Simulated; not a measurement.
## B24N25: single-point calculation (part 2 of 2)

The same run, continued: B24N25 (defect cell, 49 atoms in the cell); DFT PBE, scalar-relativistic, plane waves, PAW, spin-polarised; cutoff 420 eV, 2×2×2 k-mesh, Gaussian smearing of 0.05 eV, collinear spins. The structure derives from a Materials Project entry.

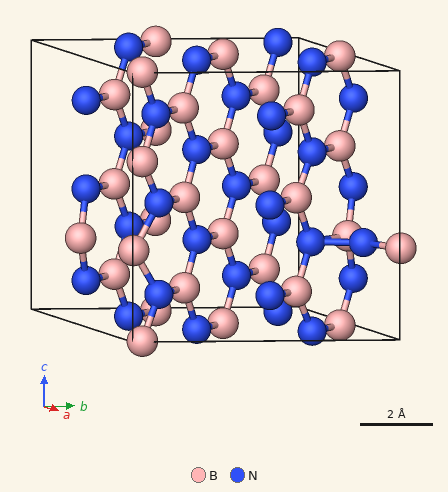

*The input geometry (ball-and-stick view of the cell of the calculation, seen slightly off an axis). An atom can appear more than once, as a periodic image.*

## The program's output, continued
```
--- Forces (eV/Å), atoms counted from 1 ---
  atom   1  B     -0.01443665     0.00540421     0.00877370
  atom   2  B      0.00570604    -0.00499387    -0.01221414
  atom   3  B     -0.00009850    -0.00026084    -0.00100309
  atom   4  B     -0.00144027    -0.00079632     0.00149556
  atom   5  B     -0.00118031    -0.00163479     0.00096335
  atom   6  B      0.00086077    -0.00100663    -0.00230183
  atom   7  B      0.00273256    -0.00424606     0.00102114
  atom   8  B      0.00308477     0.00015145     0.00402827
  atom   9  B     -0.00079869     0.00081818    -0.00270303
  atom  10  B     -0.00112522    -0.00147624    -0.00110140
  atom  11  B      0.00258285     0.00282890     0.00033111
  atom  12  B     -0.00413726     0.00120920     0.00017983
  atom  13  B     -0.00032699    -0.00019840     0.00083783
  atom  14  B     -0.00030676     0.00463864     0.00128681
  atom  15  B      0.00665616    -0.00206684     0.00163714
  atom  16  B      0.00125786    -0.00037877     0.00226982
  atom  17  B      0.00123030    -0.00118925     0.00147811
  atom  18  B      0.00078171    -0.00071687     0.00098131
  atom  19  B      0.00092523    -0.00063587    -0.00112697
  atom  20  B      0.00121697    -0.00045214    -0.00032548
  atom  21  B     -0.00308348     0.00312494     0.00049623
  atom  22  B     -0.00214075    -0.00286844     0.00303116
  atom  23  B     -0.00023160     0.00110080    -0.00035460
  atom  24  B     -0.00336228    -0.00228452     0.00144705
  atom  25  N      0.00129664    -0.00172714     0.00144460
  atom  26  N      0.00116392    -0.00347199    -0.00296599
  atom  27  N     -0.00645385     0.00226560    -0.00242978
  atom  28  N      0.00159267    -0.00019991     0.00242020
  atom  29  N     -0.00127480     0.00135524    -0.00017990
  atom  30  N     -0.00177157     0.00161395    -0.00158344
  atom  31  N      0.00128551     0.00168411     0.00096550
  atom  32  N      0.00186992     0.00114739    -0.00062060
  atom  33  N     -0.00371461     0.00584492     0.00103875
  atom  34  N      0.00153048    -0.00217820     0.00028377
  atom  35  N      0.00012533    -0.00123432     0.00115557
  atom  36  N     -0.00094145     0.00230224    -0.00225296
  atom  37  N     -0.01540054     0.01226589    -0.02087046
  atom  38  N      0.00729027     0.00039220    -0.00419247
  atom  39  N      0.00254530    -0.00107560    -0.00369592
  atom  40  N      0.00036652    -0.00067269    -0.00091853
  atom  41  N     -0.00443164     0.00287192    -0.00132231
  atom  42  N      0.00363193    -0.00005317     0.00080560
  atom  43  N     -0.00027162     0.00039241    -0.00337020
  atom  44  N     -0.00287515     0.00199155    -0.00049381
  atom  45  N      0.00034251    -0.00662940    -0.00710275
  atom  46  N     -0.00001327     0.00165555     0.00299993
  atom  47  N     -0.00139683     0.00167673     0.00127871
  atom  48  N      0.00201516    -0.00172770    -0.00085806
  atom  49  N      0.01913702    -0.01256833     0.03133160
  max |Σ_I F_I| component: 1.43e-5 eV/Å
--- Band table (eV; the first three rows and the last of 16) ---
  k-point 0 ↑: bands = ["-14.3679", "-11.8084", "-11.2823", "-10.8084", "-10.6579", "-10.5783", "-10.3267", "-10.2403", "-10.0242", "-9.8264", "-9.8008", "-9.5532", "-9.5428", "-9.4850", "-9.0699", "-9.0047", "-8.9713", "-8.9389", "-8.8953", "-8.4271", "-8.3139", "-8.2995", "-7.7430", "-7.7202", "-6.7694", "-3.4900", "-2.8108", "-2.6854", "-2.5209", "-2.1307", "-2.0269", "-1.9520", "-1.9000", "-1.8339", "-1.7333", "-1.5042", "-1.4203", "-1.4129", "-1.3737", "-1.2768", "-1.2610", "-0.9465", "-0.9021", "-0.4319", "-0.1961", "0.0230", "0.0777", "0.2416", "0.7015", "0.7201", "0.9561", "1.0009", "1.0763", "1.1255", "1.3000", "1.3612", "1.4641", "1.5519", "1.6572", "1.7642", "1.8264", "1.8516", "1.9986", "2.0246", "2.0593", "2.0932", "2.1460", "2.1909", "2.2999", "2.4031", "2.4662", "2.5362", "2.6630", "2.6711", "2.7963", "3.0355", "3.1325", "3.2609", "3.3190", "3.6956", "3.7806", "4.0557", "4.0562", "4.2225", "4.2238", "4.3022", "4.3211", "4.3556", "4.4330", "4.7464", "5.0039", "5.0104", "5.1434", "5.3483", "5.6284", "5.6476", "6.1519", "6.2408", "6.4617", "10.0882", "10.1381", "10.4512", "11.1747", "11.2283", "11.6524", "11.8548", "11.9321", "12.0701", "12.0934", "12.2576", "12.2843", "12.4121", "12.4568", "13.2972", "13.6302", "14.0744", "14.1196"]
  k-point 1 ↑: bands = ["-14.3618", "-11.6704", "-11.2673", "-10.9198", "-10.8833", "-10.4519", "-10.4482", "-10.4199", "-10.0077", "-9.9426", "-9.9230", "-9.8328", "-9.6355", "-9.1194", "-8.8372", "-8.7823", "-8.6871", "-8.6135", "-8.4695", "-8.4211", "-8.3020", "-8.2776", "-8.0998", "-8.0278", "-6.8237", "-3.5739", "-3.5318", "-3.0882", "-2.8497", "-2.6594", "-2.5342", "-2.3127", "-2.1603", "-2.0997", "-1.9410", "-1.4839", "-1.3492", "-1.0164", "-0.5186", "-0.2718", "-0.2692", "-0.0417", "-0.0145", "0.1548", "0.1937", "0.2408", "0.3270", "0.4042", "0.4441", "0.5987", "0.6418", "0.6771", "0.6795", "0.8472", "0.8762", "1.0023", "1.4494", "1.4667", "1.5822", "1.6647", "1.6818", "1.8930", "2.1355", "2.1474", "2.1750", "2.1977", "2.2752", "2.3505", "2.4459", "2.5332", "2.5949", "2.8133", "2.9259", "2.9311", "2.9545", "2.9647", "2.9937", "3.0688", "3.3143", "3.3584", "3.4307", "3.5363", "3.6171", "3.7372", "3.7624", "4.1922", "4.2192", "4.4352", "4.5734", "4.7054", "4.8836", "4.9671", "5.2377", "5.5330", "5.5797", "5.7556", "6.0195", "6.0804", "6.2792", "9.9654", "10.5377", "10.6080", "10.7230", "10.9165", "11.0232", "11.3875", "11.5445", "11.6846", "11.8722", "12.1464", "12.5019", "12.6820", "13.2052", "13.2660", "13.8945", "13.9354", "14.1244"]
  k-point 2 ↑: bands = ["-14.3623", "-11.7244", "-11.2873", "-11.0755", "-10.9978", "-10.3852", "-10.2178", "-10.1632", "-9.8349", "-9.6729", "-9.6699", "-9.6016", "-9.5661", "-9.5361", "-9.1017", "-9.0814", "-8.9666", "-8.8502", "-8.6237", "-8.6056", "-8.2030", "-8.1630", "-8.1270", "-8.0461", "-6.7792", "-3.1326", "-3.0074", "-2.4714", "-2.4469", "-2.2008", "-2.0114", "-1.9430", "-1.9054", "-1.8242", "-1.7786", "-1.4366", "-1.3351", "-1.1618", "-1.0929", "-0.9369", "-0.7374", "-0.6256", "-0.3948", "-0.3584", "-0.2059", "-0.2023", "-0.1818", "-0.1507", "-0.1061", "0.0151", "0.3016", "0.3747", "0.3749", "0.4170", "0.6364", "1.0637", "1.3429", "1.5524", "1.7619", "1.9948", "2.0105", "2.0877", "2.1988", "2.2347", "2.3200", "2.3313", "2.3633", "2.4233", "2.5500", "2.6882", "2.7421", "2.7461", "2.8459", "2.8821", "3.0760", "3.2014", "3.3783", "3.5237", "3.7058", "3.7419", "3.7526", "3.8176", "3.8990", "3.9525", "4.0625", "4.2534", "4.3129", "4.3650", "4.5858", "4.6921", "4.8248", "4.8376", "5.2289", "5.3119", "5.6597", "5.8079", "5.8767", "6.2122", "6.2846", "10.0906", "10.6868", "10.7955", "10.9707", "11.3730", "11.5263", "11.5955", "11.6291", "11.9892", "12.2714", "12.6920", "12.7782", "13.0100", "13.0113", "13.2345", "13.3378", "13.4674", "13.7358"]
  k-point 7 ↓: bands = ["-14.0466", "-11.5553", "-11.2025", "-11.0436", "-10.9700", "-10.5203", "-10.5046", "-10.4951", "-9.8497", "-9.8182", "-9.8137", "-9.7356", "-9.6212", "-9.0874", "-8.8161", "-8.7606", "-8.6730", "-8.5997", "-8.5020", "-8.4461", "-8.2619", "-8.2277", "-8.0756", "-7.9949", "-6.4675", "-3.4463", "-3.3943", "-3.1171", "-2.8459", "-2.5929", "-2.5436", "-2.3410", "-2.2094", "-2.0632", "-1.9180", "-1.5028", "-1.3486", "-0.8603", "-0.3617", "-0.2631", "-0.1191", "-0.0448", "0.1737", "0.2066", "0.2648", "0.3854", "0.3918", "0.4403", "0.6586", "0.7138", "0.7197", "0.7513", "0.8368", "0.9188", "0.9471", "1.2519", "1.3280", "1.3904", "1.4130", "1.4424", "1.5736", "1.5860", "1.6714", "1.7554", "1.8160", "1.8658", "2.1693", "2.1769", "2.2670", "2.3325", "2.3625", "2.4297", "2.6385", "2.8365", "2.9536", "3.1157", "3.2736", "3.4328", "3.5008", "3.5825", "3.9897", "4.0896", "4.1527", "4.2546", "4.3071", "4.3541", "4.5161", "4.5877", "4.5999", "4.6637", "4.9595", "5.2263", "5.2894", "5.4050", "5.4684", "5.6383", "5.9003", "6.3457", "7.3283", "9.8037", "10.4482", "10.5746", "10.8379", "10.8876", "11.1407", "11.5027", "11.7838", "11.7900", "12.0231", "12.0651", "12.6512", "13.3798", "14.0465", "14.1529", "14.1626", "14.3335", "14.4361"]
--- Löwdin populations: 49 sites ---
  site symbol       q [e]    m [muB]
     0      B      2.6863    -0.0199
     1      B      2.6467    -0.0161
     2      B      2.5925    -0.0013
     3      B      2.6378     0.0015
     4      B      2.6047     0.0022
     5      B      2.6358    -0.0009
     6      B      2.6086     0.0021
     7      B      2.6337     0.0071
     8      B      2.6011     0.0000
     9      B      2.6316     0.0006
    10      B      2.6378     0.0015
    11      B      2.6068     0.0017
    12      B      2.6301     0.0005
    13      B      2.5930     0.0124
    14      B      2.6086     0.0021
    15      B      2.6250     0.0060
    16      B      2.6011     0.0000
    17      B      2.6313    -0.0005
    18      B      2.6047     0.0022
    19      B      2.6301     0.0005
    20      B      2.5995     0.0002
    21      B      2.6337     0.0072
    22      B      2.6316     0.0006
    23      B      2.5930     0.0125
    24      N      5.3194     0.0032
    25      N      5.3357     0.0083
    26      N      5.3438     0.0069
    27      N      5.3249    -0.0005
    28      N      5.3396     0.0027
    29      N      5.3237     0.0076
    30      N      5.3484    -0.0022
    31      N      5.3149     0.0101
    32      N      5.3552    -0.0007
    33      N      5.3347     0.0160
    34      N      5.3194     0.0032
    35      N      5.3396     0.0027
    36      N      5.1197     0.0125
    37      N      5.3223     0.0991
    38      N      5.3357     0.0083
    39      N      5.3149     0.0101
    40      N      5.3439     0.0069
    41      N      5.3347     0.0160
    42      N      5.3406     0.0011
    43      N      5.3237     0.0077
    44      N      5.3225     0.0984
    45      N      5.3202     0.0046
    46      N      5.3209     0.0007
    47      N      5.3365     0.0083
    48      N      5.0485     0.6420
  spilling = 0.006657 (of n_electrons = 197.000000)
--- Band densities, each state counted as filled ---
  window                                       electrons  max residual (eV)  cut levels
  e_range: [-0.93, -0.32]            2.500000 + 2.000000             4.5e-6           0
  e_range: [0.32, 0.93]              0.000000 + 1.000000             1.1e-4           0
  e_range: [0.3, 0.57]               0.000000 + 1.000000             1.1e-4           0
```

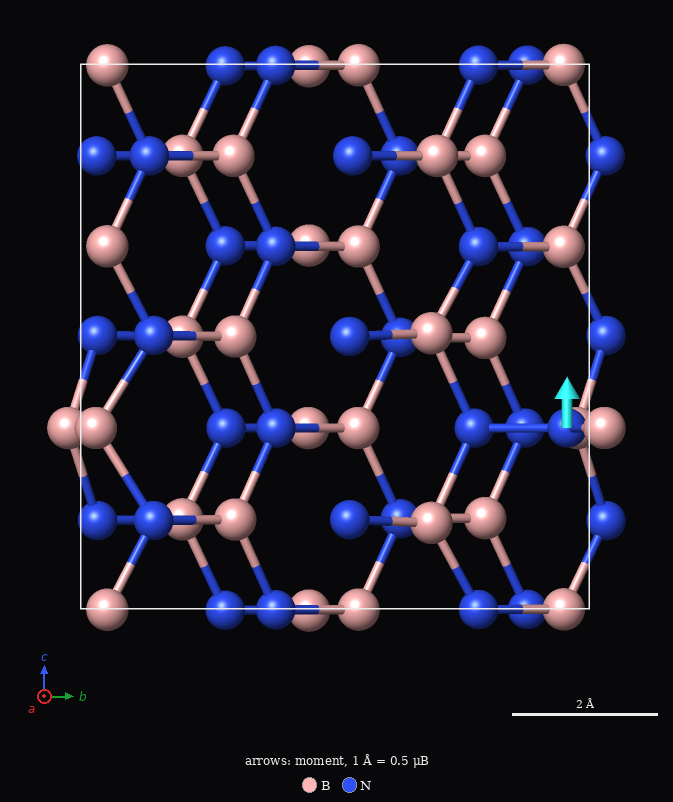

*Magnetic moments of the sites as teal arrows (ball-and-stick view of the cell of the calculation, along the a axis); small moments hardly show. The run is collinear, so the axis drawn is arbitrary.*

Site moments: N49 (0.36 μB); N38, N45 (0.06 μB). They are counted near the atoms and needn't add up to the moment of the cell. Atoms are counted from 1 in the order of the input.

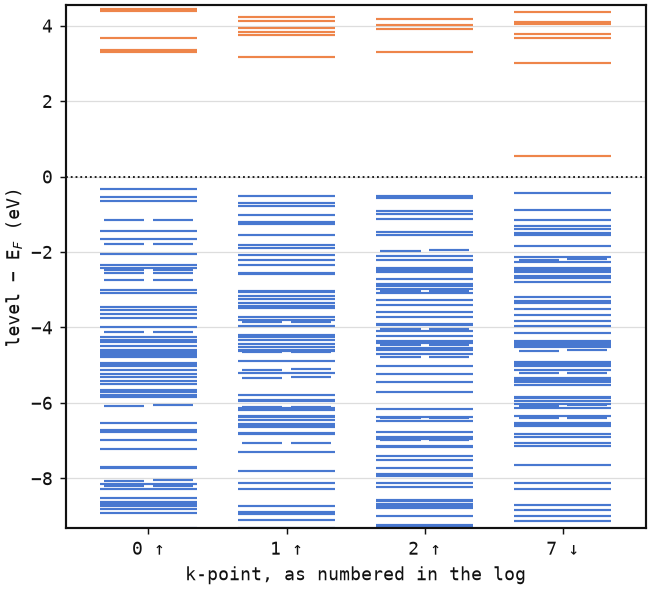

*Kohn–Sham levels near the Fermi level (dotted) at the few k-points that the log prints; levels within 0.02 eV of each other stand side by side.*

Among these points the highest filled and lowest empty levels are 0.87 eV apart; the gap on the full mesh, 0.65 eV, has an edge at a point that isn't printed.

## Summary

- outcome: converged
- electrons treated: 197
- free energy: −13394.9857 eV
- Fermi energy: 6.788 eV
- gap on the k-point mesh: 0.65 eV
- net moment of the cell: 1.00 μB
- integrated absolute moment: 1.10 μB
- largest force (length of the vector): 0.039 eV/Å
- hardware: 4 threads of Arm Neoverse V2, 24 GiB of memory available, shared host
- wall time: 14 s (CPU time 56 s)
- peak memory: 1.6 GiB

Notes on the run: no lower state was ruled out.
